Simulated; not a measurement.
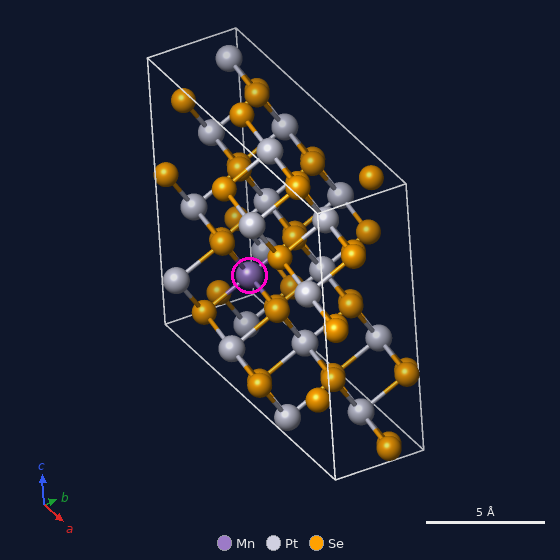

The crystal in a ball-and-stick representation, seen slightly off an axis. The supercell is outlined; an atom on or near a face, edge or corner is repeated at each equivalent position. The host is PtSe₂, in a cell of 48 sites, and the cell carries a charge of -1. A ring marks the defect's site.

**Identify the point defect.**

Manganese on a platinum site (a substitutional impurity). It is bonded to six Se in a distorted octahedral arrangement at about 2.5 Å.

Run with DFT PBE, scalar-relativistic, plane waves, PAW and these settings: plane-wave cutoff 420 eV, a 2×2×2 sampling of the Brillouin zone, Gaussian smearing of 0.01 eV, collinear spins.

**Is there a net moment in the defective cell?**

Yes, a net moment of 2.5 μB per cell in this solution.

The atoms were relaxed in the host's cell with DFT PBE, scalar-relativistic, plane waves, PAW.

The PBE relaxation behind this (48 atoms in its input) needed 2.4 min (wall time) on 4 threads of AMD EPYC 9R45 (Zen 5), with a peak memory of 7.3 GiB. The machine was shared, and the program was a development build.
